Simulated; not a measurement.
System: SnO₂, space group P4_2/mnm (No. 136).

Starting cell:
```yaml
crystal:
  lattice:
    - [4.73735, 0.00000, 0.00000]
    - [0.00000, 4.73735, 0.00000]
    - [0.00000, 0.00000, 3.18640]
  atoms:
    - { symbol: Sn, position: [0.00000, 0.00000, 0.00000] }
    - { symbol: Sn, position: [0.50000, 0.50000, 0.50000] }
    - { symbol: O, position: [0.30562, 0.30562, 0.00000] }
    - { symbol: O, position: [0.19438, 0.80562, 0.50000] }
    - { symbol: O, position: [0.69438, 0.69438, 0.00000] }
    - { symbol: O, position: [0.80562, 0.19438, 0.50000] }
```

Method: one atom of a crystal moved along a line, all else fixed, by plane-wave density functional theory with PAW datasets, free energies less that of the undisturbed cell; scalar-relativistic. Level: r2SCAN, no spin polarisation.

wave cutoff 500 eV; k mesh 6×6×8; occupations Gaussian; smearing width 0.05 eV; k shift (0, 0, 0) (mesh steps); start as given; moved atom 1; direction (0.7071, 0.7071, 0) (Cartesian unit vector).

The points at displacement −0.225, −0.075, 0.15 and 0.3 follow from computed ones by symmetry.

What does the calculation give for the energy change and force along the direction (sum over moved atoms) against displacement? The displacement takes the values −0.3000, −0.2250, −0.1500, −0.0750, 0.0000, 0.0375, 0.0750, 0.1125, 0.1500, 0.1875, 0.2250, 0.2625, 0.3000 Å.

The energy rises on both sides of the starting structure, which is therefore the lowest of these points. The energy change is 1.39 eV/cell at displacement −0.3000 Å and 1.39 eV/cell at 0.3000 Å; the lowest computed point is at displacement 0.0000 Å (0.00 eV/cell). The force along the direction (sum over moved atoms) falls from 11.0 eV/Å at displacement −0.3000 Å to −11.0 eV/Å at 0.3000 Å, and changes sign near 0.000 Å. The harmonic force constant k (E = k x²/2 near the start) is 25.3 eV/Å².

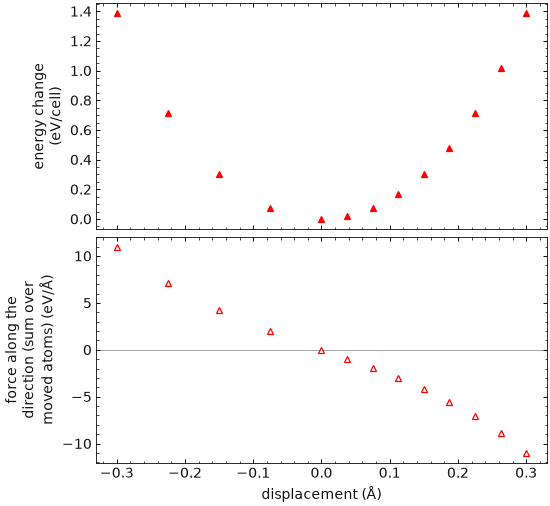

Note: reference crystal is not relaxed.

Time and hardware: 9 of the runs behind this (r2SCAN single point; inputs of 6 atoms) needed 8.9 to 25 s of wall time each (median 18 s), on 2 threads of Arm Neoverse V1. Launch command: `dft run input.yaml --threads 2 --pin off --max-ram 5120MiB --backend cpu --events-out ev --progress --plain --runs-dir out`. The hosts were shared with other jobs. The program was a development build.
